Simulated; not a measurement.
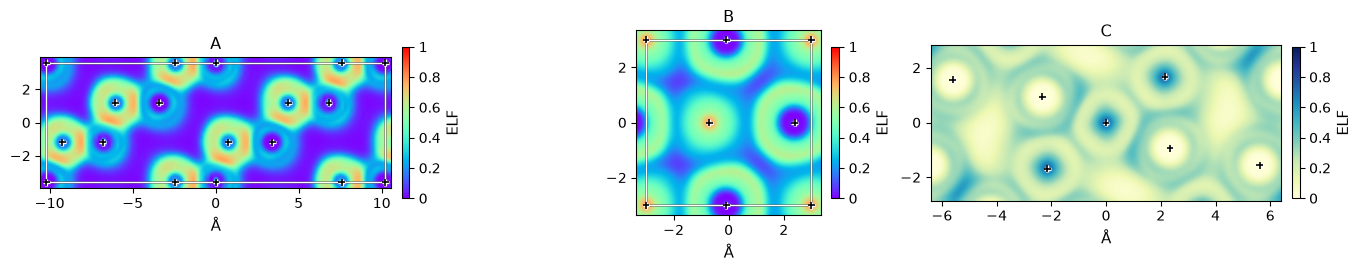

The ELF of 3 systems, each on a plane through atoms (crosses mark nuclei in the plane).

These are results of DFT PBEsol, scalar-relativistic, plane waves, PAW, not measurements.

System 1: Ni3Sn4, the (010) plane of the conventional cell. Space group C2/m; computed without spin polarisation.

```
CELL_PARAMETERS angstrom
12.11551 0.00000 -0.03828
0.00000 4.03425 0.00000
-1.35569 0.00000 5.00662
ATOMIC_POSITIONS crystal
Ni 0.00000 0.00000 0.00000
Ni 0.50000 0.50000 0.00000
Ni 0.21585 0.00000 0.33587
Ni 0.71585 0.50000 0.33587
Ni 0.28415 0.50000 0.66413
Ni 0.78415 0.00000 0.66413
Sn 0.17123 0.00000 0.81108
Sn 0.67123 0.50000 0.81108
Sn 0.32877 0.50000 0.18892
Sn 0.82877 0.00000 0.18892
Sn 0.42752 0.00000 0.68703
Sn 0.92752 0.50000 0.68703
Sn 0.07248 0.50000 0.31297
Sn 0.57248 0.00000 0.31297
```

System 2: HgTe, the (100) plane of the conventional cell. Space group Cmcm; a cell that goes back to a database of computed crystals (as listed there, or changed since), not necessarily the ambient phase.

```xyz
8
Lattice="5.9991 0.0000 0.0000 0.0000 6.0003 0.0000 0.0000 0.0000 6.0087" Properties=species:S:1:pos:R:3 pbc="T T T"
Hg    0.0000    4.8513    4.5065
Hg    2.9995    1.8511    4.5065
Hg    0.0000    1.1490    1.5022
Hg    2.9995    4.1491    1.5022
Te    0.0000    1.7599    4.5065
Te    2.9995    4.7601    4.5065
Te    0.0000    4.2403    1.5022
Te    2.9995    1.2402    1.5022
```

System 3: InGaAs2, the (110) plane of the conventional cell. Space group R3m; a cell that goes back to a database of computed crystals (as listed there, or changed since), not necessarily the ambient phase.

```xyz
12
Lattice="4.1529 0.0000 0.0000 -2.0765 3.5966 0.0000 0.0000 0.0000 20.4240" Properties=species:S:1:pos:R:3 pbc="T T T"
In    0.0000    2.3977    5.9438
In    0.0000    0.0000   12.7517
In    2.0765    1.1988   19.5596
Ga    0.0000    0.0000    2.5528
Ga    2.0765    1.1988    9.3607
Ga    0.0000    2.3977   16.1689
As    0.0000    0.0000    0.1076
As    2.0765    1.1988    6.9156
As    0.0000    2.3977   13.7235
As    0.0000    2.3977    3.3099
As    0.0000    0.0000   10.1178
As    2.0765    1.1988   16.9260
```

Match each panel to its system.

Panel A is system 3, InGaAs2: the plane holds In, Ga and As. Ga–As (2.45 Å): the ELF peaks at about 0.75 between the atoms. Panel B is system 2, HgTe: the plane holds Hg and Te. Hg–Te (2.91 Å): the ELF is about 0.40 at the midpoint and 0.25 at its lowest between the atoms: no shared electron pair shows on this line. Panel C is system 1, Ni3Sn4: the plane holds Ni and Sn. Ni–Sn (2.52 Å): the ELF is about 0.40 at the midpoint.

Wall-clock times: PBEsol single point (2 runs, 4 to 7 atoms), 15 to 84 s each on 2 threads; PBEsol cell relaxation (4 atoms), 1.8 min on one thread. They ran on various AMD EPYC, Arm Neoverse and Intel Xeon processors. Launch command of the longest: `dft run input.yaml --threads 1 --pin off --max-ram 2560MiB --backend cpu --events-out ev --progress --plain --runs-dir out`. This isn't a like-for-like benchmark. The hosts were shared, so the times are rough. The program was a development build.
